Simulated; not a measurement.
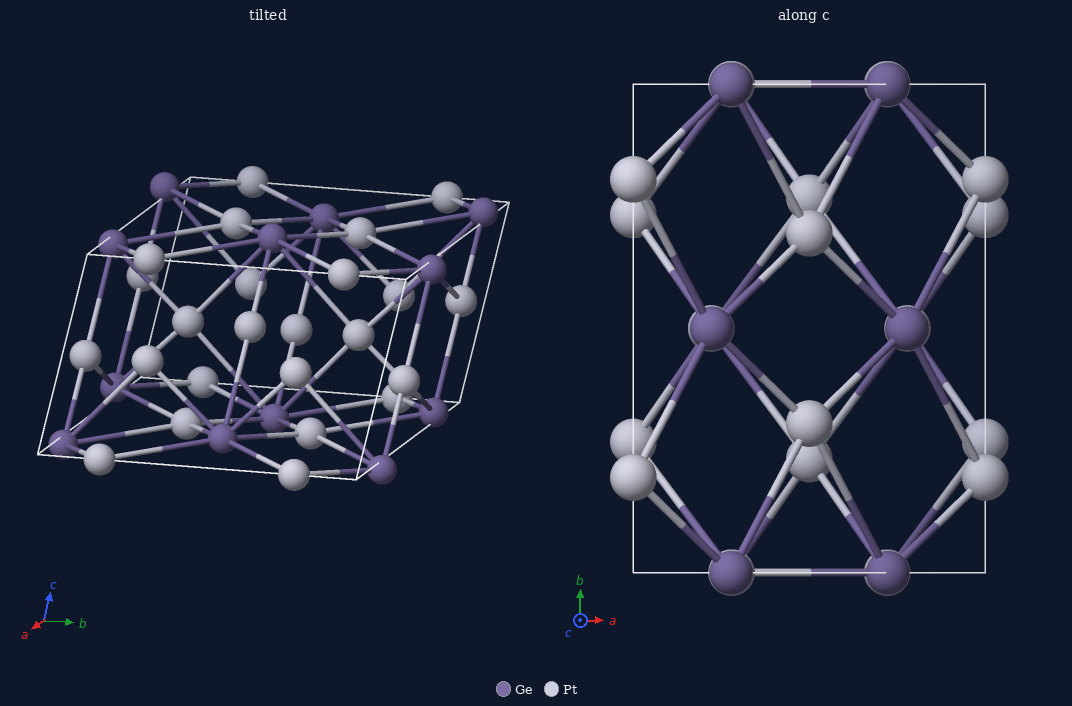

The crystal in a ball-and-stick representation, seen slightly off an axis and along the c axis. The conventional unit cell is drawn as a box. Cell: a = 7.867 Å, b = 7.892 Å, c = 5.478 Å, α = 90.00°, β = 133.69°, γ = 90.00°.

Explain the picture.

It has the composition GePt3. The symmetry is that of C2/m (No. 12), on a base-centred monoclinic lattice. Cell content 4 Ge, 12 Pt; Z = 4.

Provenance: a structure listed in the Materials Project. Earlier steps of the study, as a rule a relaxation of our own, may have changed the cell and positions, so they can lie some per cent off the listed ones. The program was used for an electronic-structure calculation on it.

Run time: a run of the r2SCAN single point behind this (8 atoms in its input) took 1.8 min of wall time on 2 threads of Arm Neoverse V1, with a peak memory of 1.8 GiB. The host was shared, so the time is rough. The program was a development build.
